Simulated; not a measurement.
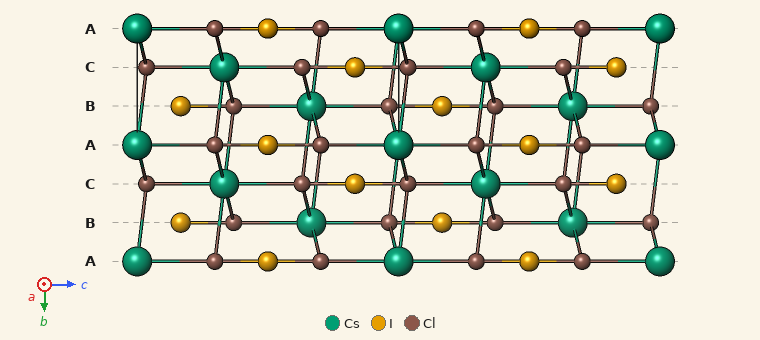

Projection along an edge of the hexagonal mesh, stacking direction c to the right. The dashed lines mark the three columns A (0, 0), B (1/3, 2/3) and C (2/3, 1/3). The sequence starts with the first layer at or above the cell's origin.

The compound is CsICl₂ (space group R-3m, No. 166), taken as the geometry relaxed with DFT PBE, scalar-relativistic, plane waves, PAW.

List the layers of one repeat.

Cs(A) – Cl(C) – I(B) – Cl(A) – Cs(C) – Cl(B) – I(A) – Cl(C) – Cs(B) – Cl(A) – I(C) – Cl(B) (twelve layers in 12.70 Å).

The PBE cell relaxation behind this (4 atoms in its input) needed 17 s of wall time on one thread of Arm Neoverse V1, with a peak memory of 0.45 GiB. The host was shared, so the time is rough. The program was a development build.
